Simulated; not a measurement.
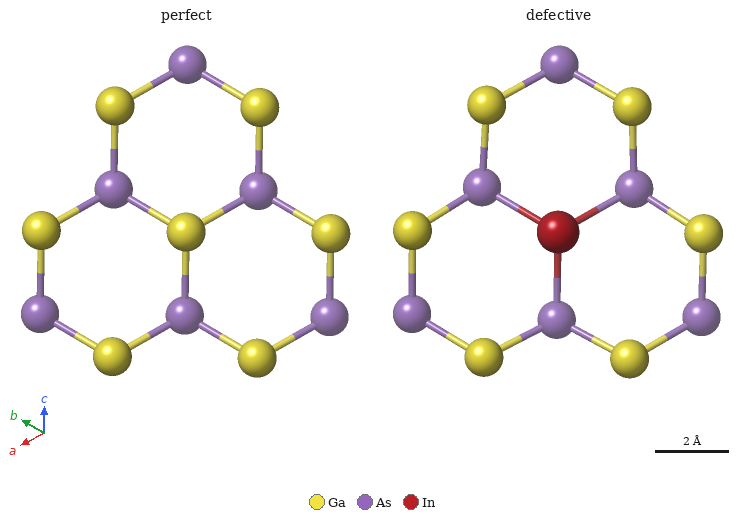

Left: perfect GaAs. Right: the same region with one point defect, after relaxing the atoms in a supercell of 54 sites. The picture is a ball-and-stick view of the atoms within 5.4 Å of one point, in a slice 4.2 Å thick across the line of sight, seen from a free direction.

All numbers below come from an electronic-structure code, DFT, PBE, plane-wave PAW, default files, scalar-relativistic, frozen cores. Settings: plane-wave cutoff 420 eV; k-point mesh 3 × 3 × 3; occupations fermi dirac; smearing width 0.01 eV; no spin polarisation. The axes drawn are those of the host's conventional cell.

Which defect is it?

A gallium atom is replaced by indium.

The charge state of the cell is 0.

What does the relaxation do around it?

In the host the Ga atom has 4 As at 2.45 Å; the In atom ends with 4 As at 2.57 Å. Of the host's atoms, an arsenic atom moves furthest from its site, by 0.12 Å. Relaxing the atoms from the host's sites lowers the energy by 0.40 eV.

The run behind this (54 atoms in its input) took 3.3 min on 4 threads of Intel Xeon 6975P-C (Granite Rapids), with a peak memory of 5.5 GiB. The machine was shared, and the program was a development build.
